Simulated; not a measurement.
System: TaN, space group P6/mmm (No. 191).

Structure:
```yaml
crystal:
  lattice:
    - [5.20509, 0.00000, 0.00000]
    - [-2.60254, 4.50774, 0.00000]
    - [0.00000, 0.00000, 2.90359]
  atoms:
    - { symbol: Ta, position: [0.00000, 0.00000, 0.00000] }
    - { symbol: Ta, position: [0.33333, 0.66667, 0.50000] }
    - { symbol: Ta, position: [0.66667, 0.33333, 0.50000] }
    - { symbol: N, position: [0.50000, 0.00000, 0.00000] }
    - { symbol: N, position: [0.50000, 0.50000, 0.00000] }
    - { symbol: N, position: [0.00000, 0.50000, 0.00000] }
```

Displacement pattern for amplitude 1 (x, y, z for each atom, in the order of the cell):
```csv
atom,x,y,z
Ta1,0.00,0.00,0.00
Ta2,0.00,0.00,0.00
Ta3,0.00,0.00,0.00
N4,0.00,1.00,0.00
N5,0.87,-0.50,0.00
N6,-0.87,-0.50,0.00
```

Method: a normal mode of the cell frozen into a crystal at growing amplitude, by plane-wave density functional theory with PAW datasets, free energies less that of the undisturbed cell, pressure positive in compression; scalar-relativistic. Level: PBEsol, no spin polarisation.

```json
{"setting": "wave cutoff", "value": "420 eV"}
{"setting": "k mesh", "value": "12×12×16"}
{"setting": "occupations", "value": "Gaussian"}
{"setting": "smearing width", "value": "0.15 eV"}
{"setting": "k shift", "value": "(0, 0, 0) (mesh steps)"}
{"setting": "start", "value": "relaxed"}
```

The points at mode amplitude −0.09, −0.03, 0.06 and 0.12 follow from computed ones by symmetry.

What does the calculation give for the energy change, force along the mode and pressure against mode amplitude? The mode amplitude takes the values −0.120, −0.090, −0.060, −0.030, 0.000, 0.015, 0.030, 0.045, 0.060, 0.075, 0.090, 0.105, 0.120 Å.

The energy rises on both sides of the starting structure, which is therefore a minimum along this path. The energy change is 948.0 meV/cell at mode amplitude −0.120 Å and 948.0 meV/cell at 0.120 Å; the lowest computed point is at mode amplitude 0.000 Å (0.0 meV/cell). The force along the mode falls from 15.9 eV/Å at mode amplitude −0.120 Å to −15.9 eV/Å at 0.120 Å, and changes sign near 0.000 Å. The pressure goes from 4.689 GPa at mode amplitude −0.120 Å to 4.689 GPa at 0.120 Å, not monotonically, with a low of −0.014 GPa at 0.000 Å.

| mode amplitude, largest move (Å) | energy change (meV/cell) | force along the mode (eV/Å) | pressure (GPa) |
| --- | --- | --- | --- |
| −0.120 | 948.0 | 15.9 | 4.689 |
| −0.090 | 531.9 | 11.9 | 2.627 |
| −0.060 | 236.0 | 7.9 | 1.159 |
| −0.030 | 58.9 | 3.9 | 0.279 |
| 0.000 | 0.0 | 0.0 | −0.014 |
| 0.015 | 14.7 | −2.0 | 0.059 |
| 0.030 | 58.9 | −3.9 | 0.279 |
| 0.045 | 132.6 | −5.9 | 0.645 |
| 0.060 | 236.0 | −7.9 | 1.159 |
| 0.075 | 369.0 | −9.9 | 1.819 |
| 0.090 | 531.9 | −11.9 | 2.627 |
| 0.105 | 724.9 | −13.9 | 3.584 |
| 0.120 | 948.0 | −15.9 | 4.689 |

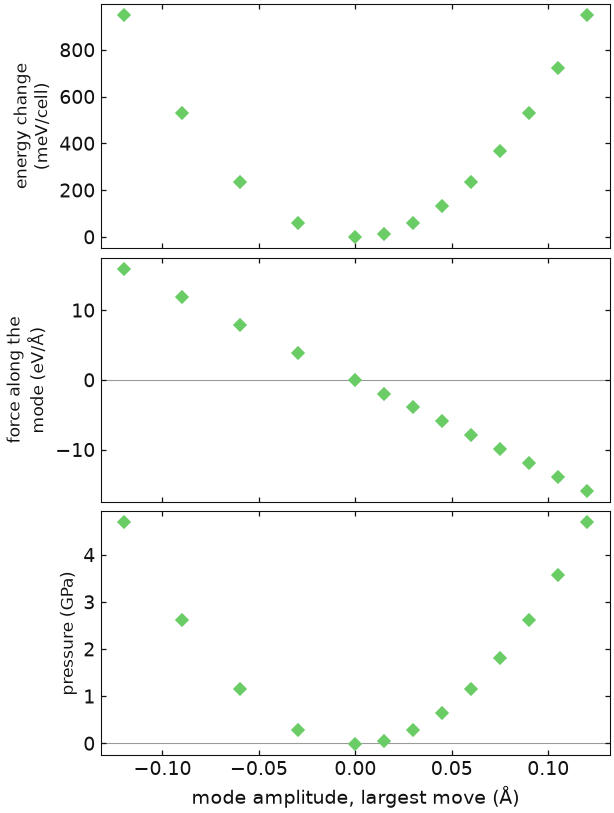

Timing: 9 of the runs behind this (PBEsol single point; inputs of 6 atoms) took 18 to 38 s of wall time each (median 27 s), on 2 threads of Intel Xeon at 2.5 GHz (Skylake/Cascade Lake). Launch command: `dft run input.yaml --threads 2 --pin off --max-ram 5120MiB --backend cpu --events-out ev --progress --plain --runs-dir out`. The hosts were shared, and the program was a development build.
